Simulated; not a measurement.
Cell and atoms:

```
Ti Si
1.0
     2.94574    0.00000    0.00000
     0.00000    3.42426    0.00000
     0.00000    0.00000    8.42417
Ti Si
2 4
Direct
  0.50000 0.50000 0.48219
  0.00000 0.00000 0.98219
  0.50000 0.50000 0.17008
  0.00000 0.00000 0.32992
  0.00000 0.00000 0.67008
  0.50000 0.50000 0.82992
```

Before looking at a picture, describe the arrangement of atoms.

Answer. Its composition is TiSi$_{2}$. The structure has Imm2 (No. 44) symmetry and a body-centred orthorhombic lattice. Atoms per cell: 6 (2 Ti, 4 Si). About every Ti there are ten Si at 2.60 to 2.93 Å. Some metal-metal contacts may not be counted. The bonds build a three-dimensional framework.

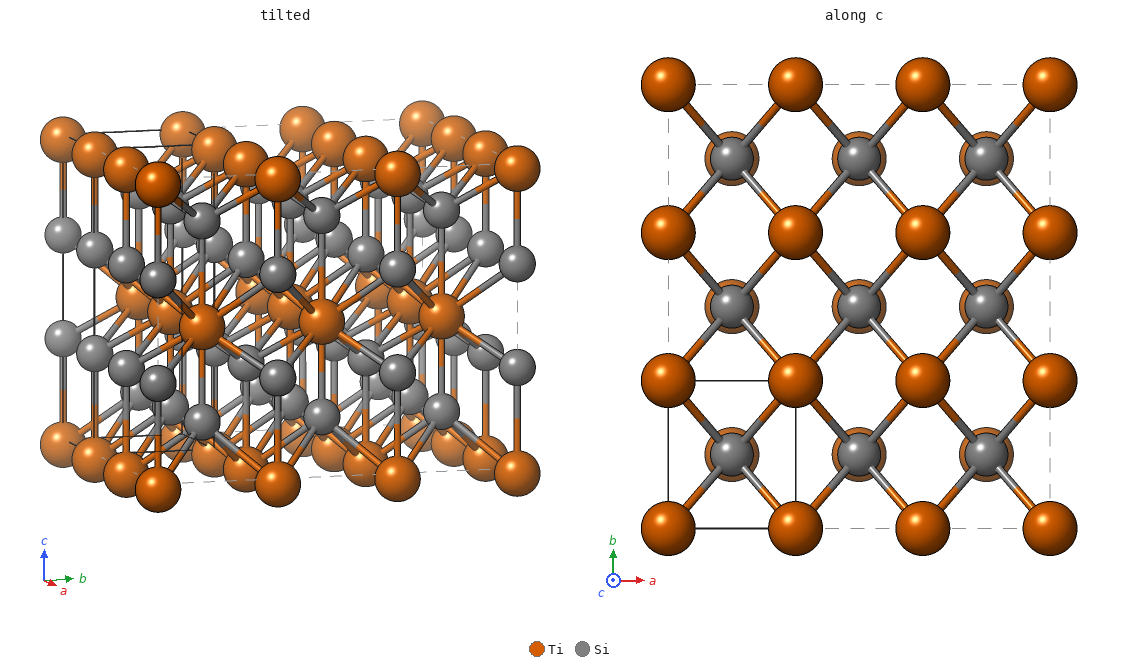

The crystal in a ball-and-stick representation, seen slightly off an axis and along the c axis. The drawing covers 3×3×1 cells, and the solid lines enclose one conventional unit cell. Colours: titanium orange, silicon grey.

The model was built from a structure listed in the Materials Project. The cell was then strained or its atoms displaced on purpose. It went into a calculation with the program.

At this level of theory the cell isn't at rest (forces up to 1.3 eV/Å), so its distances can differ from those at equilibrium, the more so the softer the solid.

Run time: the PBE single point behind this (3 atoms in its input) took 22 s (wall time) on one thread (processor not recorded). The program was a development build.
